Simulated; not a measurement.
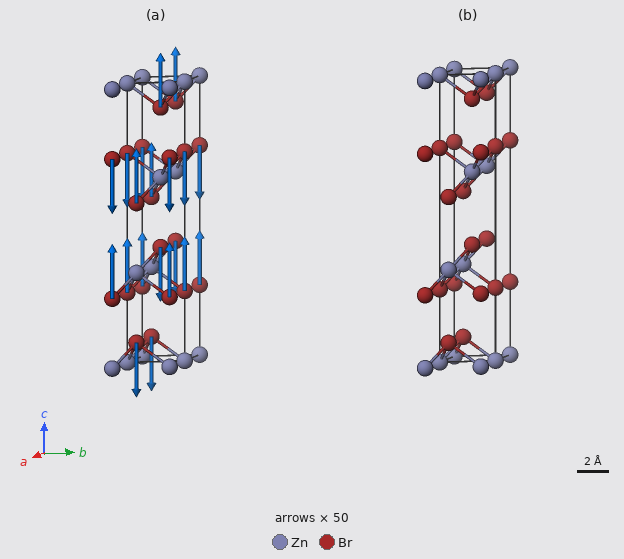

The structure of solid ZnBr$_{2}$ (a generated structure, set up in R-3m) before (left) and after (right) a relaxation, at one scale. The blue arrows give the displacements (the part carried along by the change of the cell is left out), magnified 50 times.

A ball-and-stick model of the conventional cell (3 times the calculation's cell), repeated 2 × 1 × 1 with one cell outlined, seen slightly off an axis. Lengths and directions refer to the drawn axes.

Case: Cd → Zn on all its sites, cell and atoms relaxed.

Method: DFT PBE+D3(BJ), scalar-relativistic, plane waves, PAW. Settings: plane-wave cutoff 420 eV; k-point mesh 9 × 9 × 9; occupations gaussian; smearing width 0.02 eV; no spin polarisation; cell and atoms relaxed; force threshold 0.01 eV/Å; at most 60 steps.

### What changed between the two?

Over 3 accepted moves (5 points after the start) the energy falls by 21.1 meV per atom. The largest force component goes from 0.48 to 0.0011 eV/Å. The pressure goes from −2.72 to 0.04 GPa. The line search rejected the trial step at point 1 of the run, counted from 0. The SCF was repeated once at an unchanged geometry on a basis and grid sized afresh for the cell, which shifted the energy by 0.2 meV per atom at most. The largest moves relative to the cell, 0.072 Å, are those of Br atoms. Zn stays in place. Cell: a = b 3.847 → 3.742 Å (−2.7 %), c 18.170 → 18.702 Å (+2.9 %). Volume −2.6 %. Some distances before and after: Br–Zn 2.688 → 2.622 Å. The space group stays R-3m (No. 166). The run took of the order of 50 core-seconds on a shared host.
